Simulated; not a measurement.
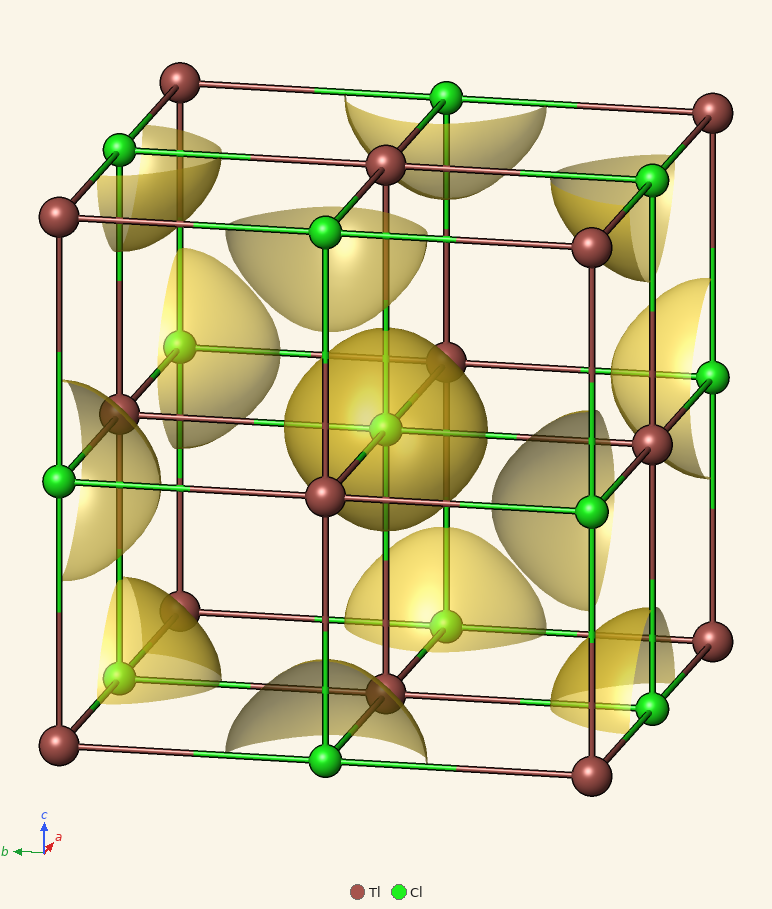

TlCl. Deformation density (self-consistent density less superposed neutral spherical atoms): yellow surfaces at +0.03, none at −0.03 e/Å³, in the conventional cell seen at an oblique angle (the regions close to the nuclei are left out). Cores are masked to 0.9 Å (Tl) and 0.7 Å (Cl).

Space group Fm-3m. The cell comes from a database of computed structures, not from a measurement.

These are results of DFT r2SCAN, scalar-relativistic, plane waves, PAW, not measurements.

In a PAW calculation such maps are meaningful between the atoms, not at the nuclei.

The calculation's input:

```
crystal:
  lattice:
    - [0.0, 3.2195507644, 3.2195507644]
    - [3.2195507644, 0.0, 3.2195507644]
    - [3.2195507644, 3.2195507644, 0.0]
  atoms:
    - { symbol: Tl, position: [0.0, 0.0, 0.0] }
    - { symbol: Cl, position: [0.5, 0.5, 0.5] }
basis:
  ecutwfc: 500
  fft_grid_basis: typed
kpoints:
  mp_grid: { grid: [8, 8, 8] }
hamiltonian:
  xc: r2scan
scf:
  occupations: { method: gaussian, width: 0.05 }
output:
  forces: true
  stress: true
  eigenvalues: true
  bader: true
  write_density: true
  volumetric_format: npy
  elf: true
```

Run with:

```sh
dft run input.yaml --threads 1 --pin off --max-ram 2560MiB --backend cpu --events-out ev --progress --plain --runs-dir out
```

The picture shows the conventional cell (a = 6.44 Å, b = 6.44 Å, c = 6.44 Å, α = 90.00°, β = 90.00°, γ = 90.00°).

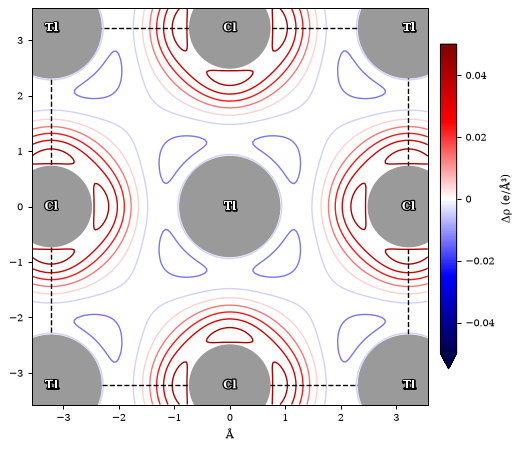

Also shown: a map on the (010) plane of the conventional cell, with grey discs over the atomic cores.

> Read the map: where is density gained and where lost?

Over the whole cell, outside the masked cores, the largest gain, 0.04 e/Å³, lies 0.9 Å from a chlorine nucleus, and the largest loss, 0.017 e/Å³, lies 1.4 Å from a thallium nucleus.
In all about 0.20 e an atom is rearranged against the free atoms.
Bader charges: Tl +0.74 and Cl −0.74 e.

> Metal or insulator at this level?

It is gapped, with a Kohn–Sham gap of 2.7 eV on the k-point mesh.

Time and hardware: the run behind this (2 atoms in its input) took 11 s (wall time) on one thread of Intel Xeon 6975P-C (Granite Rapids). The host was shared with other jobs. The program was a development build.
